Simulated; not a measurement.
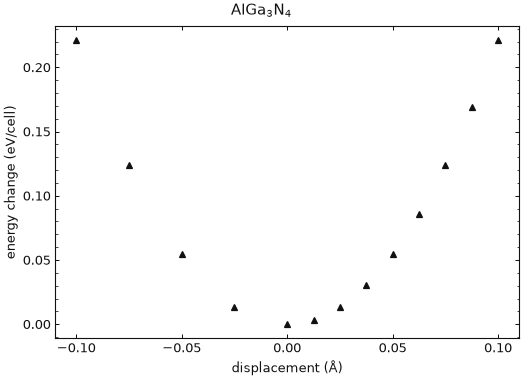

The figure shows the energy change against displacement for AlGa₃N₄, space group P-43m (No. 215).

Structure:
```yaml
crystal:
  lattice:
    - [4.46534, 0.00000, 0.00000]
    - [0.00000, 4.46534, 0.00000]
    - [0.00000, 0.00000, 4.46534]
  atoms:
    - { symbol: Al, position: [0.00000, 0.00000, 0.00000] }
    - { symbol: Ga, position: [0.50000, 0.50000, 0.00000] }
    - { symbol: Ga, position: [0.50000, 0.00000, 0.50000] }
    - { symbol: Ga, position: [0.00000, 0.50000, 0.50000] }
    - { symbol: N, position: [0.75535, 0.75535, 0.24465] }
    - { symbol: N, position: [0.75535, 0.24465, 0.75535] }
    - { symbol: N, position: [0.24465, 0.75535, 0.75535] }
    - { symbol: N, position: [0.24465, 0.24465, 0.24465] }
```

Computed with an electronic-structure code: all atoms of one element of a crystal moved along a line, all else fixed, by plane-wave density functional theory with PAW datasets, free energies less that of the undisturbed cell, pressure positive in compression; scalar-relativistic. Level: r2SCAN, no spin polarisation.

- wave cutoff: 500 eV
- k mesh: 6×6×6
- occupations: Gaussian
- smearing width: 0.05 eV
- k shift: (0, 0, 0) (mesh steps)
- start: relaxed
- moved element: Ga
- direction: (0.7071, −0.7071, 0) (Cartesian unit vector)

The points at displacement −0.075, −0.025, 0.05 and 0.1 follow from computed ones by symmetry.

From this curve and the settings, what does the calculation give for the force along the direction (sum over moved atoms), pressure and gap on the k mesh at the same points?

The force along the direction (sum over moved atoms) falls from 4.45 eV/Å at displacement −0.1000 Å to −4.45 eV/Å at 0.1000 Å, and changes sign near 0.000 Å. The pressure goes from 0.878 GPa at displacement −0.1000 Å to 0.878 GPa at 0.1000 Å, not monotonically, with a low of 0.008 GPa at 0.0000 Å. The gap on the k mesh stays open and runs from 2.615 eV at displacement −0.1000 Å to 2.615 eV at 0.1000 Å, with its largest value, 2.817 eV, at 0.0000 Å.

```
displacement (Å)  force along the direction (sum over moved atoms) (eV/Å)  pressure (GPa)  gap on the k mesh (eV)
         -0.1000                                                     4.45           0.878                   2.615
         -0.0750                                                     3.32           0.496                   2.670
         -0.0500                                                     2.20           0.225                   2.722
         -0.0250                                                     1.10           0.063                   2.771
          0.0000                                                     0.00           0.008                   2.817
          0.0125                                                    -0.55           0.022                   2.794
          0.0250                                                    -1.10           0.063                   2.771
          0.0375                                                    -1.65           0.130                   2.747
          0.0500                                                    -2.20           0.225                   2.722
          0.0625                                                    -2.76           0.347                   2.696
          0.0750                                                    -3.32           0.496                   2.670
          0.0875                                                    -3.88           0.673                   2.642
          0.1000                                                    -4.45           0.878                   2.615
```

Cost: 9 of the runs behind this (r2SCAN single point; inputs of 8 atoms) took 9 to 24 s of wall time each (median 24 s), on 2 threads of Arm Neoverse V2. Launch command: `dft run input.yaml --threads 2 --pin off --max-ram 5120MiB --backend cpu --events-out ev --progress --plain --runs-dir out`. The hosts were shared with other jobs. The program was a development build.
